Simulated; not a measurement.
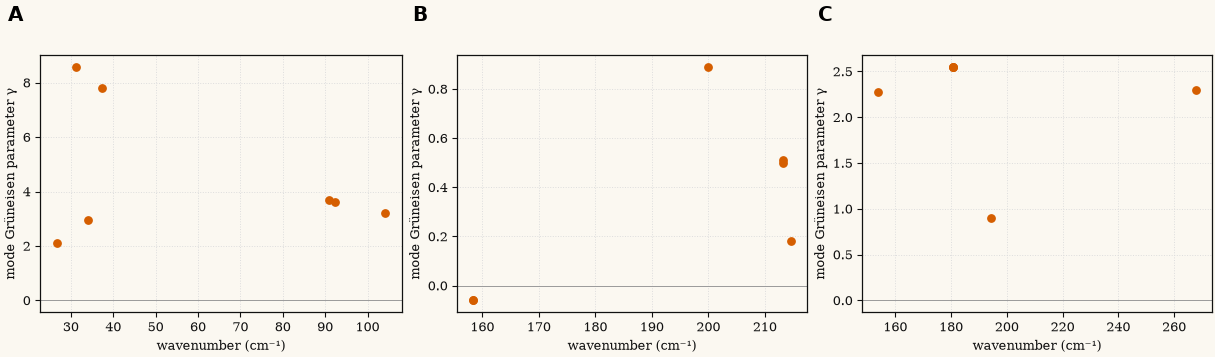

Each panel shows the mode Grüneisen parameters against frequency for one of these solids: Mo, Im-3m (No. 229), 15.3 Å³/atom; PtSe₂, P-3m1 (No. 164), 19.8 Å³/atom; Sn, I4/mmm (No. 139), 26.5 Å³/atom.

Method: mode Grüneisen parameters, minus d ln(frequency) over d ln(volume), from cells at 0.98 and 1.02 times the rest volume with shape and atoms relaxed, modes matched by rank; plane waves with PAW datasets, Γ-centred k mesh. Level: PBEsol, no spin polarisation.

Match the panels to the solids.

Answer. A is Sn (modes from 26.7 to 104.2 cm⁻¹); B is PtSe₂ (modes from 158.4 to 214.6 cm⁻¹); C is Mo (modes from 153.9 to 267.8 cm⁻¹).

For Mo, limits of the calculation: levels loosely converged; metal sensitive to the k mesh.

For PtSe₂, limits of the calculation: metal sensitive to the k mesh.

For Sn, limits of the calculation: levels loosely converged; metal sensitive to the k mesh; vibrations at or below zero.

Timing: 18 timed runs behind this needed 1.1 s to 4.6 min of wall time each (median 41 s), on one thread of various AMD EPYC, Arm Neoverse and Intel Xeon processors. The hosts were shared, so the times are rough. The program was a development build.
